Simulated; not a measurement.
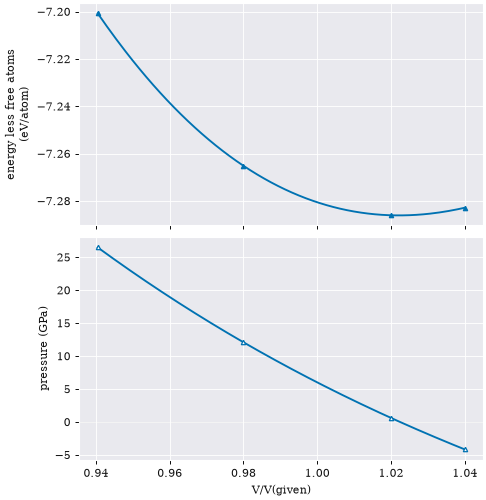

The plot gives the computed energy less free atoms and pressure against V/V(given) for Rh, space group Fm-3m (No. 225).

Cell as given: a = 2.689 Å, b = 2.689 Å, c = 2.689 Å, α = 60.00°, β = 60.00°, γ = 60.00°; 1 atom.

Calculation: periodic Kohn-Sham DFT of a crystal at fixed atoms, scaled to the stated factor times the given cell; pressure positive in compression, energy less spherical unpolarised free atoms. Level: PBE.

method all-electron LAPW; relativity scalar; k mesh 16×16×16; occupations Fermi–Dirac; smearing width 0.08 eV; basis error target 1 (meV/atom); nucleus Gaussian.

V(given) is 13.75 Å³/atom.

Tabulate the plotted points.

```tsv
V/V(given)	energy less free atoms (eV/atom)	pressure (GPa)
0.941	-7.2008	26.5
0.980	-7.2652	12.1
1.020	-7.2861	0.6
1.040	-7.2829	-4.2
```

Cost: 4 timed runs behind this took 8.1 to 9 s of wall time each, on one thread of Intel Xeon Platinum 8488C (Sapphire Rapids). The hosts were shared, and the program was a development build.
